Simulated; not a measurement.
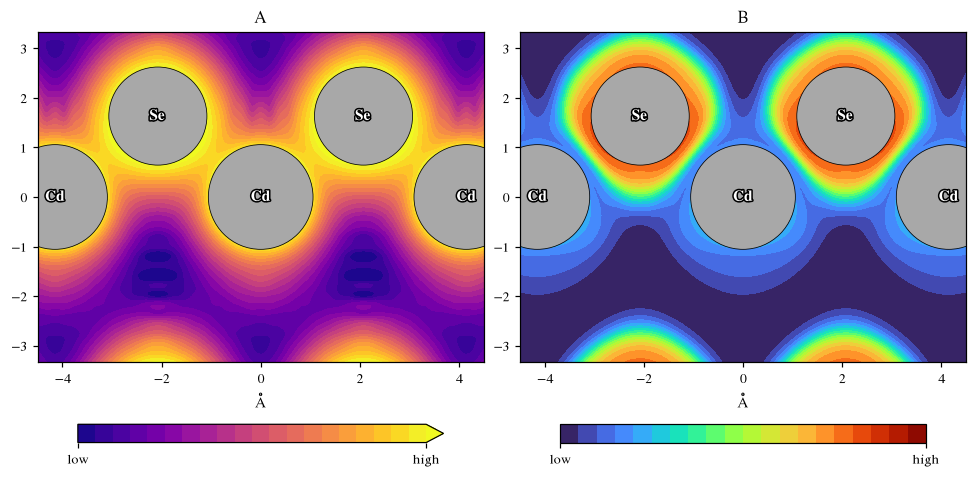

ZnCdSe$_{2}$: 2 fields on the (010) plane of the conventional cell, with unlabelled colour scales. Grey discs cover the atomic cores.

Space group P-4m2; a cell that goes back to a database of computed crystals (as listed there, or changed since), not necessarily the ambient phase.

These are results of Kohn-Sham DFT of a periodic cell, HSE06 form with a typed share of exact exchange, built-in PAW, not measurements.

Q: Match the panels to the quantities (electron localisation function and valence pseudo-density).

A: Panel A: valence pseudo-density. Panel B: electron localisation function. From the grid: Cd–Se (2.64 Å): ρ at the midpoint is about 0.39 e/Å³; the ELF is about 0.40 at the midpoint.

Run time: a run of the calculation behind this (4 atoms in its input) took 84 s of wall time on 2 threads of Intel Xeon at 2.7 GHz, with a peak memory of 1.8 GiB. The host was shared, and the program was a development build.
